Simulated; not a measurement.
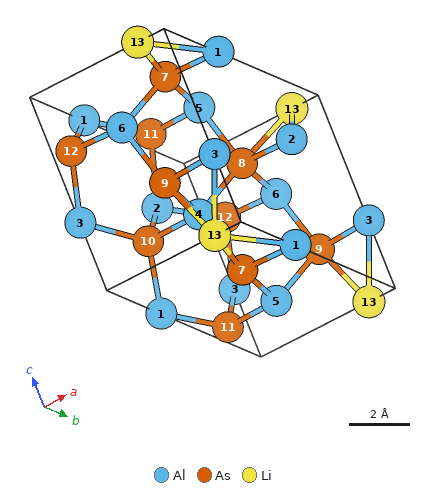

*The structure as given in the input (ball-and-stick view of the cell of the calculation, seen at an oblique angle; atoms are numbered from 1 in the order of the input).*

## LiAl6As6 (charge +1): nudged elastic band (part 1 of 2)

LiAl6As6 (defect cell, 13 atoms in the cell, total charge +1), computed with DFT PBE, scalar-relativistic, plane waves, PAW, no spin polarisation.

The structure derives from a Materials Project entry. It belongs to a series of runs on one base structure; here: climbing-image band for the jump of Li by 3.32 A. Figures and captions count atoms from 1; the log counts them from 0 in places.

## Input file
```yaml
crystal:
  lattice:
    - [0.0, 0.0, -6.6411715278]
    - [0.0, 7.0003498244, 0.0]
    - [6.0624807833, -3.5001749122, 0.0]
  atoms:
    - { symbol: Al, position: [1.0039149351, 0.3501156184, 1.0000063167] }
    - { symbol: Al, position: [1.0039234127, 0.6498806115, 0.6498822359] }
    - { symbol: Al, position: [1.0039088402, 5.9697e-06, 0.3501094647] }
    - { symbol: Al, position: [0.4963511165, 0.3324586981, 0.3324585602] }
    - { symbol: Al, position: [0.4963370624, 0.667537441, 0.9999983047] }
    - { symbol: Al, position: [0.4963286069, -1.606e-06, 0.6675406407] }
    - { symbol: As, position: [0.6255623639, 0.3351977437, 0.9999958055] }
    - { symbol: As, position: [0.6255630153, 0.6647970013, 0.6647962359] }
    - { symbol: As, position: [0.6255572324, -3.5324e-06, 0.3352020147] }
    - { symbol: As, position: [0.123833009, 0.3220801536, 0.3220796226] }
    - { symbol: As, position: [0.1238149055, 0.6779201041, 1.0000016953] }
    - { symbol: As, position: [0.1238057855, 1.606e-06, 0.6779155687] }
    - { symbol: Li, position: [0.8042124048, -3.80489e-05, -4.65047e-05] }
total_charge: 1
basis:
  ecutwfc: 420
  xc_grid: 2
kpoints:
  mp_grid: { grid: [2, 3, 3], shift: [0.5, 0.0, 0.0] }
hamiltonian:
  xc: pbe
scf:
  occupations: { method: gaussian, width: 0.02 }
output:
  forces: true
neb:
  images: 5
  f_tol: 0.05
  max_iterations: 70
  order_check: false
  final_atoms:
    - { symbol: Al, position: [0.9963511165, 0.3324585602, 0.9999998621] }
    - { symbol: Al, position: [0.9963286069, 0.6675406407, 0.6675422467] }
    - { symbol: Al, position: [0.9963370624, -1.6953e-06, 0.3324608637] }
    - { symbol: Al, position: [0.5039088402, 0.3501094647, 0.350103495] }
    - { symbol: Al, position: [0.5039234127, 0.6498822359, 1.0000016243] }
    - { symbol: Al, position: [0.5039149351, 6.3167e-06, 0.6498906983] }
    - { symbol: As, position: [0.623833009, 0.3220796226, 0.9999994691] }
    - { symbol: As, position: [0.6238057855, 0.6779155687, 0.6779139627] }
    - { symbol: As, position: [0.6238149055, 1.6953e-06, 0.3220815912] }
    - { symbol: As, position: [0.1255572324, 0.3352020147, 0.3352055471] }
    - { symbol: As, position: [0.1255630153, 0.6647962359, 0.9999992346] }
    - { symbol: As, position: [0.1255623639, -4.1945e-06, 0.6647980617] }
    - { symbol: Li, position: [0.3042124048, -4.65047e-05, -8.4558e-06] }
```

Hardware: 4 threads of Arm Neoverse V2, 24 GiB of memory available, shared host.

Launched with:
```bash
dft run input.yaml --threads 4 --pin off --max-ram 8192MiB --backend cpu --events-out ev --progress --plain --runs-dir out
```

## Log
```
Warning: neb: disabling space-group detection — the band's intermediate images generally break the endpoint symmetry, so no spatial operation reduces the k-mesh or symmetrises the density, except that a semilocal band can use its path's symmetry ahead of convergence; time reversal is kept, so that k and −k are solved as one point where they differ and the mesh holds both, and exact exchange and, on two spinor components, a DFT+U term hold to it where the run has them: on two components no moment then forms, and a state that bears one, which a typed moment (crystal.atoms[].spin; refused beside efield: under a hybrid functional) reaches, can lie lower, under hf by electronvolts; crystal.symmetry.detect: false (a key that needs symmetry detection or time reversal refuses this as the deck is read) with time_reversal: false beside it drops time reversal too
Engine: dft, aarch64-unknown-linux-gnu
Pseudopotentials: kind: paw
Pseudopotential: Al, paw, valence charge 3, recommended cutoff 420 eV (normal), Al.paw
Pseudopotential: As, paw, valence charge 15, recommended cutoff 420 eV (normal), As.paw
Pseudopotential: Li, paw, valence charge 3, recommended cutoff 420 eV (normal), Li.paw
Functional definition: PBE
  parameter kappa = 0.804
  parameter beta = 0.06672455060314922
  exchange = pbe_x(kappa = kappa, mu = beta*pi^2/3)
  correlation = pbe_c(beta = beta)
parallel-image band execution: 4 concurrent image workers
NEB image 0
Crystal: 13 atoms, lattice volume = 281.848 Å³
Basis set: ecut = 420 eV, 5477 PW (Γ), exchange–correlation on 90×96×96 points (8 copies of the dense FFT grid, shifted against one another)
Bands: 68, of which v1, the nominal top of the filled ones, is band 55 counted from 1 (54 counted from 0)
Symmetry: 1 space group operations
k-points: 9 of 18 (time reversal used)
Non-local potential: Al, projectors of the file, l = 0: 2, l = 1: 2, l = 2: 1
Non-local potential: As, projectors of the file, l = 0: 2, l = 1: 2, l = 2: 3, l = 3: 1
Non-local potential: Li, projectors of the file, l = 0: 3, l = 1: 2, l = 2: 1
PAW form: soft (Blöchl's): semilocal exchange-correlation on the pseudo side does not see the compensation charge
PAW one-centre angular grid: Al, 110 points (default); XC on 64 Gauss nodes
PAW one-centre angular grid: As, 590 points (default); XC on 64 Gauss nodes
PAW one-centre angular grid: Li, 110 points (default); XC on 64 Gauss nodes
Initial density: superposition of atomic densities (neutral atoms scaled as one to the charged cell's electrons: chi_scale 0, normalization atom), corrected by the library's trained network
Initial wavefunctions: pseudopotential atomic-orbital guess
Functional: x = pbe(κ = 0.804, μ = 0.2195149727645171), c = pbe(β = 0.06672455060314922)
SCF iter   1: F=—  HF=-32580.426163 eV  |F-HF|=—  |Δ(HF+E_count)|=         —  Δρ=1.85e-2  dr2=1.31e0  ethr=1.77e-3  ⟨swp⟩=6.9  Hψ=2531  notcnv=0
preconditioner: auto → Resta (q_TF=auto, 2.332 Å⁻¹)  ε∞=4.3  [insulator: Δε(μ)=2.218 eV  Ē_g=8.406 eV  σ=0.020 eV  W_gap=1.00  n_scr=70 (ndim 8)  ℏωp=15.3 eV  f_vac=0.013  D(μ)=0.00/eV (n_scr^D=0)  ε∞_Penn≈4.3]
SCF iter   2: F=—  HF=-32579.949395 eV  |F-HF|=—  |Δ(HF+E_count)|=   4.77e-1  Δρ=8.91e-3  dr2=2.31e-1  ethr=1.19e-3  ⟨swp⟩=3.0  Hψ=1257  notcnv=0  defer=57
SCF iter   3: F=—  HF=-32579.820016 eV  |F-HF|=—  |Δ(HF+E_count)|=   1.29e-1  Δρ=3.09e-3  dr2=2.14e-2  ethr=2.10e-4  ⟨swp⟩=3.0  Hψ=1101  notcnv=0  defer=57
SCF iter   4: F=—  HF=-32579.808883 eV  |F-HF|=—  |Δ(HF+E_count)|=   1.11e-2  Δρ=7.49e-4  dr2=1.22e-3  ethr=1.95e-5  ⟨swp⟩=2.0  Hψ=1101  notcnv=0  defer=57
SCF iter   5: F=—  HF=-32579.808984 eV  |F-HF|=—  |Δ(HF+E_count)|=   1.00e-4  Δρ=9.82e-5  dr2=4.99e-5  ethr=1.11e-6  ⟨swp⟩=3.0  Hψ=1101  notcnv=0  defer=57
SCF iter   6: F=—  HF=-32579.808866 eV  |F-HF|=—  |Δ(HF+E_count)|=   1.18e-4  Δρ=2.32e-5  dr2=2.84e-6  ethr=4.54e-8  ⟨swp⟩=2.0  Hψ=820  notcnv=0  defer=57
SCF iter   7: F=—  HF=-32579.808871 eV  |F-HF|=—  |Δ(HF+E_count)|=   5.57e-6  Δρ=6.12e-6  dr2=1.87e-7  ethr=2.58e-9  ⟨swp⟩=2.0  Hψ=775  notcnv=0  defer=57
SCF iter   8: F=-32579.808872 eV  HF=-32579.808872 eV  |F-HF|=4.25e-8  |Δ(HF+E_count)|=   2.05e-7  Δρ=2.30e-6  dr2=2.69e-8  ethr=9.09e-11  ⟨swp⟩=4.0  Hψ=2124  notcnv=0
SCF 1 converged in 8 iterations: F = -32579.808872 eV  dr2 = 2.69e-8
  greatest PAW one-centre occupation: 1.000 electrons in one spin orbital (limit 2), on the Li atom at site 12 (counted from 0), in its partial waves of l = 0
NSCF: frozen V_eff on 9 k-points
NEB image 6
SCF iter   1: F=—  HF=-32580.425766 eV  |F-HF|=—  |Δ(HF+E_count)|=         —  Δρ=1.85e-2  dr2=1.31e0  ethr=1.77e-3  ⟨swp⟩=6.9  Hψ=2543  notcnv=0
SCF iter   2: F=—  HF=-32579.949177 eV  |F-HF|=—  |Δ(HF+E_count)|=   4.77e-1  Δρ=8.91e-3  dr2=2.31e-1  ethr=1.19e-3  ⟨swp⟩=3.0  Hψ=1257  notcnv=0  defer=57
SCF iter   3: F=—  HF=-32579.819781 eV  |F-HF|=—  |Δ(HF+E_count)|=   1.29e-1  Δρ=3.08e-3  dr2=2.14e-2  ethr=2.10e-4  ⟨swp⟩=3.0  Hψ=1101  notcnv=0  defer=57
SCF iter   4: F=—  HF=-32579.808665 eV  |F-HF|=—  |Δ(HF+E_count)|=   1.11e-2  Δρ=7.49e-4  dr2=1.22e-3  ethr=1.94e-5  ⟨swp⟩=2.0  Hψ=1101  notcnv=0  defer=57
SCF iter   5: F=—  HF=-32579.808765 eV  |F-HF|=—  |Δ(HF+E_count)|=   9.93e-5  Δρ=9.82e-5  dr2=4.99e-5  ethr=1.11e-6  ⟨swp⟩=3.0  Hψ=1101  notcnv=0  defer=57
SCF iter   6: F=—  HF=-32579.808866 eV  |F-HF|=—  |Δ(HF+E_count)|=   1.01e-4  Δρ=2.32e-5  dr2=2.81e-6  ethr=4.54e-8  ⟨swp⟩=2.0  Hψ=820  notcnv=0  defer=57
SCF iter   7: F=—  HF=-32579.808871 eV  |F-HF|=—  |Δ(HF+E_count)|=   5.55e-6  Δρ=6.22e-6  dr2=1.99e-7  ethr=2.55e-9  ⟨swp⟩=2.0  Hψ=775  notcnv=0  defer=57
SCF iter   8: F=-32579.808872 eV  HF=-32579.808872 eV  |F-HF|=4.39e-8  |Δ(HF+E_count)|=   2.47e-7  Δρ=2.33e-6  dr2=2.75e-8  ethr=9.09e-11  ⟨swp⟩=4.0  Hψ=2124  notcnv=0
SCF 2 converged in 8 iterations: F = -32579.808872 eV  dr2 = 2.75e-8
[... from here on the iterations of each SCF are left out, up to the last one ...]
NSCF: frozen V_eff on 9 k-points
NEB end point (image 0): max|allowed force component| = 7.739e-3 eV/Å (the criterion of neb.relax_end_points is 1.000e-2)
NEB end point (image 6): max|allowed force component| = 7.739e-3 eV/Å (the criterion of neb.relax_end_points is 1.000e-2)
NEB image 1
preconditioner: auto → Resta (q_TF=auto, 2.332 Å⁻¹)  ε∞=4.3  [insulator: Δε(μ)=2.187 eV  Ē_g=8.423 eV  σ=0.020 eV  W_gap=1.00  n_scr=70 (ndim 8)  ℏωp=15.3 eV  f_vac=0.013  D(μ)=0.00/eV (n_scr^D=0)  ε∞_Penn≈4.3]
SCF 3 converged in 8 iterations: F = -32579.597806 eV  dr2 = 2.53e-8
NEB image 2
preconditioner: auto → Resta (q_TF=auto, 2.332 Å⁻¹)  ε∞=4.3  [insulator: Δε(μ)=2.018 eV  Ē_g=8.433 eV  σ=0.020 eV  W_gap=1.00  n_scr=70 (ndim 8)  ℏωp=15.3 eV  f_vac=0.012  D(μ)=0.00/eV (n_scr^D=0)  ε∞_Penn≈4.3]
SCF 4 converged in 9 iterations: F = -32579.122407 eV  dr2 = 6.43e-9
NEB image 3
preconditioner: auto → Resta (q_TF=auto, 2.332 Å⁻¹)  ε∞=4.3  [insulator: Δε(μ)=1.948 eV  Ē_g=8.423 eV  σ=0.020 eV  W_gap=1.00  n_scr=70 (ndim 8)  ℏωp=15.3 eV  f_vac=0.012  D(μ)=0.00/eV (n_scr^D=0)  ε∞_Penn≈4.3]
SCF 5 converged in 8 iterations: F = -32578.870019 eV  dr2 = 3.67e-8
NEB image 4
preconditioner: auto → Resta (q_TF=auto, 2.332 Å⁻¹)  ε∞=4.3  [insulator: Δε(μ)=2.059 eV  Ē_g=8.414 eV  σ=0.020 eV  W_gap=1.00  n_scr=70 (ndim 8)  ℏωp=15.3 eV  f_vac=0.013  D(μ)=0.00/eV (n_scr^D=0)  ε∞_Penn≈4.3]
SCF 6 converged in 8 iterations: F = -32579.140473 eV  dr2 = 3.20e-8
NEB image 5
preconditioner: auto → Resta (q_TF=auto, 2.332 Å⁻¹)  ε∞=4.3  [insulator: Δε(μ)=2.180 eV  Ē_g=8.410 eV  σ=0.020 eV  W_gap=1.00  n_scr=70 (ndim 8)  ℏωp=15.3 eV  f_vac=0.013  D(μ)=0.00/eV (n_scr^D=0)  ε∞_Penn≈4.3]
SCF 7 converged in 8 iterations: F = -32579.600520 eV  dr2 = 2.91e-8
NEB iter   1: max|band force component| = 1.001e0 eV/Å  barrier→ = 0.9389 eV  barrier← = 0.9389 eV  Δτ_max = 0.0980 Å  (57 SCF iters)
NEB image 1
Initial density: handed on by an earlier stage of this run
Initial wavefunctions: those handed on with the density
preconditioner: auto → Resta (q_TF=auto, 2.332 Å⁻¹)  ε∞=4.4  [insulator: Δε(μ)=1.960 eV  Ē_g=8.314 eV  σ=0.020 eV  W_gap=1.00  n_scr=70 (ndim 8)  ℏωp=15.3 eV  f_vac=0.020  D(μ)=0.00/eV (n_scr^D=0)  ε∞_Penn≈4.4]
SCF 8 converged in 7 iterations: F = -32579.653474 eV  dr2 = 6.08e-8
NEB image 2
preconditioner: auto → Resta (q_TF=auto, 2.332 Å⁻¹)  ε∞=4.4  [insulator: Δε(μ)=1.995 eV  Ē_g=8.324 eV  σ=0.020 eV  W_gap=1.00  n_scr=70 (ndim 8)  ℏωp=15.3 eV  f_vac=0.019  D(μ)=0.00/eV (n_scr^D=0)  ε∞_Penn≈4.4]
SCF 9 converged in 7 iterations: F = -32579.291463 eV  dr2 = 7.75e-8
NEB image 3
preconditioner: auto → Resta (q_TF=auto, 2.332 Å⁻¹)  ε∞=4.4  [insulator: Δε(μ)=1.917 eV  Ē_g=8.312 eV  σ=0.020 eV  W_gap=1.00  n_scr=70 (ndim 8)  ℏωp=15.3 eV  f_vac=0.019  D(μ)=0.00/eV (n_scr^D=0)  ε∞_Penn≈4.4]
SCF 10 converged in 8 iterations: F = -32579.097658 eV  dr2 = 8.98e-9
NEB image 4
preconditioner: auto → Resta (q_TF=auto, 2.332 Å⁻¹)  ε∞=4.4  [insulator: Δε(μ)=1.931 eV  Ē_g=8.298 eV  σ=0.020 eV  W_gap=1.00  n_scr=70 (ndim 8)  ℏωp=15.3 eV  f_vac=0.019  D(μ)=0.00/eV (n_scr^D=0)  ε∞_Penn≈4.4]
SCF 11 converged in 7 iterations: F = -32579.322577 eV  dr2 = 6.02e-8
NEB image 5
preconditioner: auto → Resta (q_TF=auto, 2.332 Å⁻¹)  ε∞=4.4  [insulator: Δε(μ)=1.987 eV  Ē_g=8.285 eV  σ=0.020 eV  W_gap=1.00  n_scr=70 (ndim 8)  ℏωp=15.3 eV  f_vac=0.020  D(μ)=0.00/eV (n_scr^D=0)  ε∞_Penn≈4.4]
SCF 12 converged in 7 iterations: F = -32579.668283 eV  dr2 = 3.59e-8
NEB iter   2: max|band force component| = 1.814e-1 eV/Å  barrier→ = 0.7112 eV  barrier← = 0.7112 eV  CI = image 3  Δτ_max = 0.0293 Å  (36 SCF iters)
NEB image 1
preconditioner: auto → Resta (q_TF=auto, 2.332 Å⁻¹)  ε∞=4.4  [insulator: Δε(μ)=1.969 eV  Ē_g=8.313 eV  σ=0.020 eV  W_gap=1.00  n_scr=70 (ndim 8)  ℏωp=15.3 eV  f_vac=0.020  D(μ)=0.00/eV (n_scr^D=0)  ε∞_Penn≈4.4]
SCF 13 converged in 6 iterations: F = -32579.661310 eV  dr2 = 2.75e-8
NEB image 2
preconditioner: auto → Resta (q_TF=auto, 2.332 Å⁻¹)  ε∞=4.4  [insulator: Δε(μ)=1.968 eV  Ē_g=8.324 eV  σ=0.020 eV  W_gap=1.00  n_scr=70 (ndim 8)  ℏωp=15.3 eV  f_vac=0.019  D(μ)=0.00/eV (n_scr^D=0)  ε∞_Penn≈4.4]
SCF 14 converged in 6 iterations: F = -32579.308959 eV  dr2 = 5.12e-8
NEB image 3
preconditioner: auto → Resta (q_TF=auto, 2.332 Å⁻¹)  ε∞=4.4  [insulator: Δε(μ)=1.917 eV  Ē_g=8.314 eV  σ=0.020 eV  W_gap=1.00  n_scr=70 (ndim 8)  ℏωp=15.3 eV  f_vac=0.019  D(μ)=0.00/eV (n_scr^D=0)  ε∞_Penn≈4.4]
SCF 15 converged in 6 iterations: F = -32579.105964 eV  dr2 = 5.36e-8
NEB image 4
preconditioner: auto → Resta (q_TF=auto, 2.332 Å⁻¹)  ε∞=4.4  [insulator: Δε(μ)=1.931 eV  Ē_g=8.299 eV  σ=0.020 eV  W_gap=1.00  n_scr=70 (ndim 8)  ℏωp=15.3 eV  f_vac=0.019  D(μ)=0.00/eV (n_scr^D=0)  ε∞_Penn≈4.4]
SCF 16 converged in 6 iterations: F = -32579.316051 eV  dr2 = 3.71e-8
NEB image 5
iter 1 solved again at ethr=2.03e-6 eV; its pass at ethr=3.10e-3 eV (dr2=2.24e-3 eV) is discarded
SCF iter   1: F=—  HF=-32579.665828 eV  |F-HF|=—  |Δ(HF+E_count)|=         —  Δρ=1.18e-3  dr2=2.35e-3  ethr=2.03e-6  ⟨swp⟩=2.9  Hψ=2194  notcnv=0
preconditioner: auto → Resta (q_TF=auto, 2.332 Å⁻¹)  ε∞=4.4  [insulator: Δε(μ)=1.992 eV  Ē_g=8.288 eV  σ=0.020 eV  W_gap=1.00  n_scr=70 (ndim 8)  ℏωp=15.3 eV  f_vac=0.019  D(μ)=0.00/eV (n_scr^D=0)  ε∞_Penn≈4.4]
SCF iter   2: F=—  HF=-32579.665436 eV  |F-HF|=—  |Δ(HF+E_count)|=   3.91e-4  Δρ=5.91e-4  dr2=5.18e-4  ethr=2.03e-6  ⟨swp⟩=2.7  Hψ=1063  notcnv=0
SCF iter   3: F=—  HF=-32579.665410 eV  |F-HF|=—  |Δ(HF+E_count)|=   2.62e-5  Δρ=7.23e-5  dr2=1.23e-5  ethr=4.71e-7  ⟨swp⟩=2.0  Hψ=1098  notcnv=0
SCF iter   4: F=—  HF=-32579.665292 eV  |F-HF|=—  |Δ(HF+E_count)|=   1.18e-4  Δρ=8.50e-6  dr2=2.79e-7  ethr=1.12e-8  ⟨swp⟩=2.0  Hψ=826  notcnv=0
SCF iter   5: F=-32579.665292 eV  HF=-32579.665292 eV  |F-HF|=4.47e-8  |Δ(HF+E_count)|=   1.61e-7  Δρ=3.69e-6  dr2=5.70e-8  ethr=9.09e-11  ⟨swp⟩=4.2  Hψ=1991  notcnv=0
SCF 17 converged in 5 iterations: F = -32579.665292 eV  dr2 = 5.70e-8
NEB image 1
NSCF: frozen V_eff on 9 k-points
NEB image 2
NSCF: frozen V_eff on 9 k-points
NEB image 4
NSCF: frozen V_eff on 9 k-points
NEB image 5
NSCF: frozen V_eff on 9 k-points
NEB image 3
NSCF: frozen V_eff on 9 k-points
the band table was solved once a step of the walk had ended and its energy, with any forces and stress, was formed, with the checks that follow a solve (2540 applications of the Hamiltonian). They found nothing against the state; the energy, forces and stress were not computed again (output.eigenvalues in the input reference)
NEB iter   3: max|band force component| = 3.270e-2 eV/Å  barrier→ = 0.7029 eV  barrier← = 0.7029 eV  CI = image 3  Δτ_max = 0.0000 Å  (29 SCF iters)
```

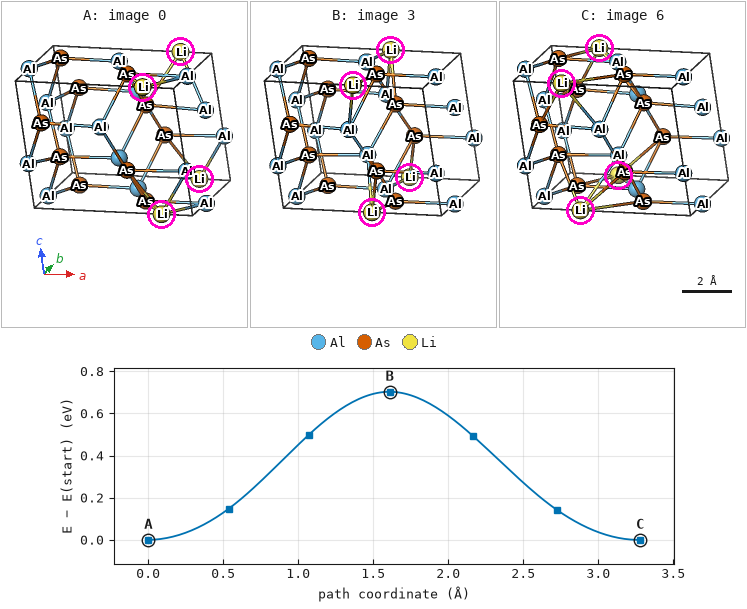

*Images of the last band (counted from 0; ball-and-stick, simulation cell, seen slightly off an axis), with the moving atom and its periodic copies ringed, above the energy along the path; the line is a cubic interpolation that uses the forces.*

The highest image is number 3, 0.703 eV above the start and 0.703 eV above the end (the climbing image); start and end have the same energy. The path is 3.28 Å long, and Li13 moves most (3.32 Å). The band converged in 3 iterations.

```
SCF converged after 6 iterations
Free energy (F): -32579.105964 eV
Harris-Foulkes:  -32579.105964 eV  (|F-HF|=3.07e-8)
Internal energy: -32579.105964 eV  (E = F + TS)
E sigma→0 (E₀):  -32579.105964 eV
Fermi energy:    7.068910 eV
--- Per-component energies (eV) ---
  E_band       = -1687.918334
  E_kinetic    = 772.026646
  E_local      = -12885.916107  (includes V_loc(G=0)·N_el)
  E_nonlocal   = -3993.605758
  E_hartree    = 6860.564648
  E_xc         = -716.434698
  E_vxc        = -653.028921  (∫ρ·V_xc dr)
  E_paw        = -13839.742424  (= ΣΔE_a)
  E_vpaw       = 1351.476241  (= ΣTr[D̂ρ^β])
  E_aug_tail   = 0.000056  (compensation charges beyond the density's cutoff)
  E_ewald      = -8775.998327
  E_smearing   = -0.000000  (= −TS)
  E_closure    = -0.000000  (closes the sum)
  E_deformation_potential = 13.073825  (in the stress; not in F)
  Σ components = -32579.105964   (vs F -32579.105964, Δ=0.00e0)
```
